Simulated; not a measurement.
System: AlGaN₂, space group P-4m2 (No. 115).

Starting cell:
```yaml
crystal:
  lattice:
    - [3.00791, 0.00000, 0.00000]
    - [0.00000, 3.00791, 0.00000]
    - [0.00000, 0.00000, 4.21306]
  atoms:
    - { symbol: Al, position: [0.50000, 0.50000, 0.50000] }
    - { symbol: Ga, position: [0.00000, 0.00000, 0.00000] }
    - { symbol: N, position: [0.50000, 0.00000, 0.73905] }
    - { symbol: N, position: [0.00000, 0.50000, 0.26095] }
```

How it was computed, with an electronic-structure code: proper piezoelectric stress tensor of an insulator from Berry phases at small strains, Voigt columns xx yy zz yz xz xy, Cartesian axes of the cell vectors; plane waves with PAW datasets, Γ-centred k mesh. Level: PBEsol, no spin polarisation.

- wave cutoff: 420 eV
- k mesh: 8×8×6
- occupations: fixed
- pressure: 35 GPa
- ions: relaxed
- strain amplitude: 0.002

What does the calculation give for the piezoelectric tensor e in Voigt notation?

The largest components, equal in size at 1.22 C/m², are e31 and e32. Four components exceed 1 % of the largest: e15 = −1.13, e24 = 1.13, e31 = −1.22, e32 = 1.22 C/m².

|  | xx | yy | zz | yz | xz | xy |
| --- | --- | --- | --- | --- | --- | --- |
| x | 0.00 | 0.00 | 0.00 | 0.00 | −1.13 | 0.00 |
| y | 0.00 | 0.00 | 0.00 | 1.13 | 0.00 | 0.00 |
| z | −1.22 | 1.22 | 0.00 | 0.00 | 0.00 | 0.00 |

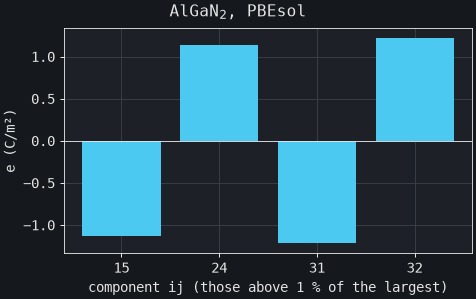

Timing: the PBEsol elastic-constant run behind this (4 atoms in its input) took 3.4 min of wall time on one thread of Intel Xeon Platinum 8488C (Sapphire Rapids), with a peak memory of 0.49 GiB. The command was `dft run input.yaml --threads 1 --pin off --max-ram 3072MiB --backend cpu --events-out ev --progress --plain --runs-dir out`. The host was shared with other jobs. The program was a development build.
